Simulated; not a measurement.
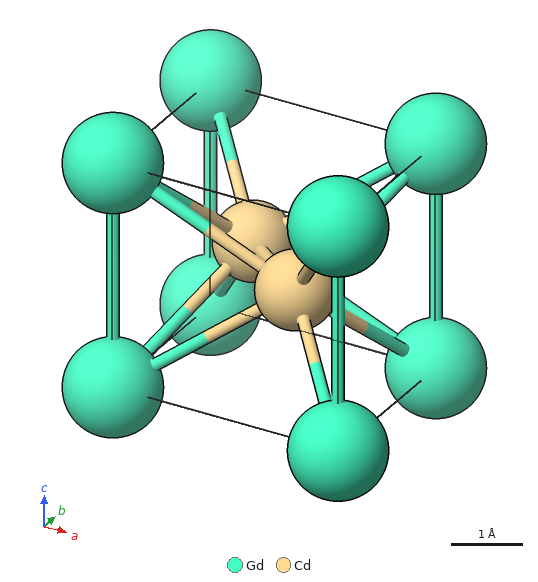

An orthographic ball-and-stick view of the structure, slightly off an axis. The conventional unit cell is drawn as a box.

Lattice: a = 4.703 Å, b = 4.703 Å, c = 3.297 Å, α = 90.00°, β = 90.00°, γ = 120.00°.

Determine the stoichiometry.

Answer. GdCd2. The cell holds 1 Gd, 2 Cd, counting shared atoms by their share.

Name the space group.

Answer. P6/mmm (No. 191), with Gd on 1a and Cd on 2d.

Identify the structure type.

Answer. AlB₂ type.

Does the bonding give isolated units, chains, sheets or a framework?

Answer. The bonds build a three-dimensional framework.

The initial geometry was a structure listed in the Materials Project. The cell was then strained or its atoms displaced on purpose. It was the input of a calculation with the program.

At this level of theory the run's own cell isn't at rest (compressed, at 10 GPa), so its distances can differ from those at equilibrium, the more so the softer the solid.

Cost: the run behind this (3 atoms in its input) took 51 s of wall time on 2 threads of Intel Xeon Platinum 8375C (Ice Lake), with a peak memory of 0.94 GiB. The host was shared, and the program was a development build.
